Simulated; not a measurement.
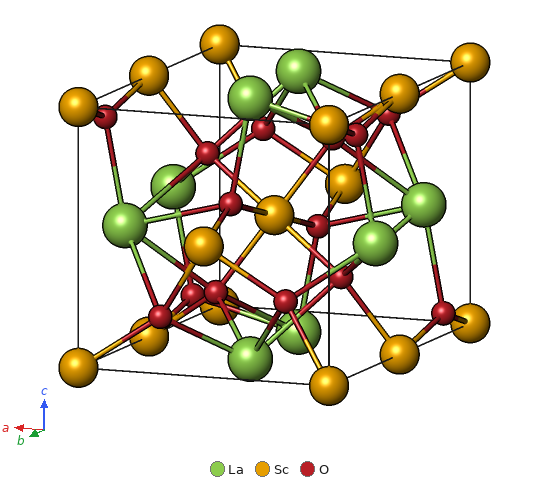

Crystal structure, ball-and-stick style, seen from a general direction. The frame is the conventional unit cell; atoms at its boundary are shown with their periodic copies.

Size of the cell: a = 5.791 Å, b = 8.095 Å, c = 5.680 Å, α = 90.00°, β = 90.00°, γ = 90.00°.

The composition is LaScO₃.

Question: Which of the 230 space groups is it?

Answer: Pnma (No. 62), with La on 4c, Sc on 4a, O on 8d and O on 4c.

Question: To which atoms is each Sc bonded?

Answer: Six O in an octahedral arrangement at about 2.1 Å.

Question: What kind of network do the bonds form?

Answer: The bonds build a three-dimensional framework.

The initial geometry was a structure as deposited in the Crystallography Open Database. The atoms were relaxed in a fixed cell with DFT, PBE, plane-wave PAW, scalar-relativistic.

The run behind this (20 atoms in its input) took 76 s (wall time) on one thread of Intel Xeon 6975P-C (Granite Rapids). The host was shared with other jobs. The program was a development build.
